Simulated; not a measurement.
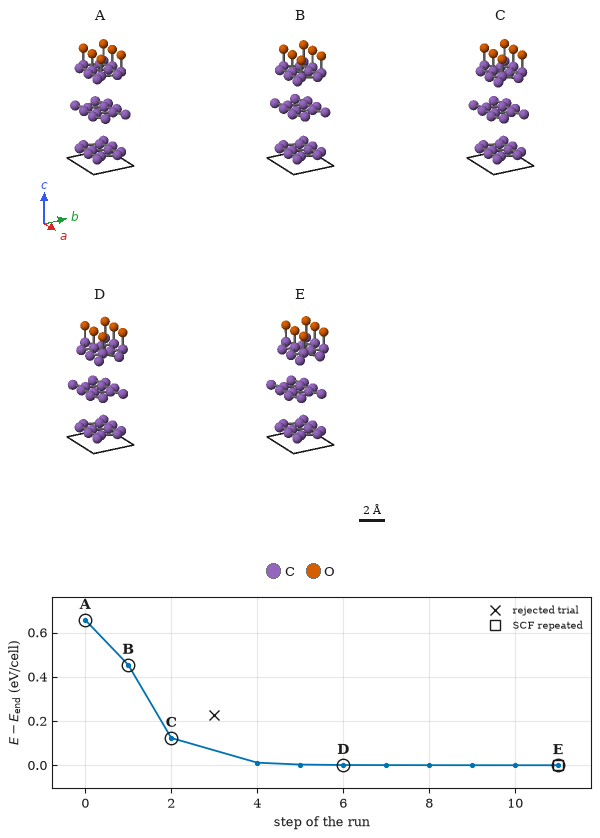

Frames of a constrained relaxation of a slab of composition C$_{6}$O (cut from the Fmmm phase), marked on the history of the run. A ball-and-stick model of the 3 × 2 repeat of the cell, outlined in the plane, without the vacuum, seen slightly off an axis.

Case: O put at a top C site. The slab is the (0 0 1) face of C with O on it. 2 atoms are held fixed.

Level of theory: DFT PBE+D3(BJ), scalar-relativistic, plane waves, PAW. (plane-wave cutoff 420 eV; k-point mesh 12 × 12 × 1; occupations gaussian; smearing width 0.05 eV; collinear spin; dipole correction; atoms relaxed in a fixed cell; force threshold 0.03 eV/Å; at most 70 steps)

Q: Describe the path.

A: The largest moves, 0.35 Å, are those of C atoms. Largest moves by element: C 0.35 Å, O 0.27 Å. The lattice vectors keep their values. Some distances before and after: C–C 1.423 → 1.470 Å. Among the angles between lasting bonds that change: C–C–O 90.0° → 104.6°, C–C–O 90.0° → 104.4°, C–C–C 120.0° → 114.0°. The energy falls by 0.657 eV per cell of the calculation in 9 accepted moves (11 points after the start). Largest force component: 3.2 eV/Å at the start, 0.016 eV/Å at the end. The line search rejected the trial step at point 3 of the run, counted from 0. 1 step only repeated the SCF at the same geometry. The forces were under the threshold at step 7, but the run went on from there. The program noted that the starting moments weren't kept. From step 0 to 1: C atoms move most (0.19 Å), energy −0.203 eV per cell of the calculation. From step 1 to 2: C atoms move most (0.20 Å), energy −0.331 eV per cell of the calculation. From step 2 to 6: a C atom moves most (0.16 Å), energy −0.122 eV per cell of the calculation. From step 6 to 11: C atoms move most (0.14 Å), energy −0.9 meV per cell of the calculation.

```tsv
step	E − E(0), meV/atom	largest force component, eV/Å	note
0	0.00	3.2237	
1	-29.00	2.2471	
2	-76.22	1.6453	
3	-61.41	2.7093	rejected
4	-92.19	0.5311	
5	-93.41	0.2546	
6	-93.71	0.0636	
7	-93.77	0.0154	
8	-93.80	0.0267	
9	-93.83	0.0577	
10	-93.85	0.0164	
11	-93.85	0.0158	same geometry, SCF repeated
```

Limits of the set-up: the periodic images lie only 2.5 Å apart, so the values are limited by the cell's size.

The PBE+D3(BJ) relaxation behind this (7 atoms in its input) took 8.5 min on one thread of Intel Xeon Platinum 8259CL (Skylake/Cascade Lake), with a peak memory of 0.58 GiB. Command: `dft run input.yaml --threads 1 --pin off --max-ram 2560MiB --backend cpu --events-out ev --progress --plain --runs-dir out`. The host was shared, so the time is rough. The program was a development build.
